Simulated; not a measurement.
AlGaN2 (space group P-4m2, No. 115). Coordinates: the input geometry of an electronic-structure calculation (not necessarily at equilibrium).

```
Al Ga N
1.0
     3.16827    0.00000    0.00000
     0.00000    3.16827    0.00000
     0.00000    0.00000    4.46314
Al Ga N
1 1 2
Cartesian
  1.5841 1.5841 2.2316
  0.0000 0.0000 0.0000
  1.5841 0.0000 1.1681
  0.0000 1.5841 3.2950
```

Bonds are taken as Al–N below 2.1 Å and Ga–N below 2.2 Å. Atoms with one bond or none are removed and atoms with two bonds are replaced by edges, until no such atom is left.

What net does this leave?

The result is a uninodal 4-connected, three-periodic net: Al, Ga and N are 4-connected nodes. It is the dia net, known from diamond, zinc blende and cristobalite. It is a single net, without interpenetration.

```tsv
node	links	point symbol	coordination sequence
Al, Ga and N	4	6⁶	4 12 24 42 64 92
```

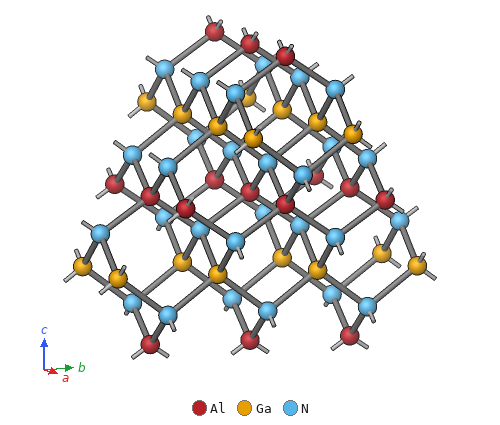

Nodes are coloured by element. Edges to nodes outside the piece are drawn as stubs.

Timing: a run of the PBE single point behind this (16 atoms in its input) took 4.4 s (wall time) on 4 threads of Intel Xeon 6975P-C (Granite Rapids), with a peak memory of 0.68 GiB. The host was shared, so the time is rough. The program was a development build.
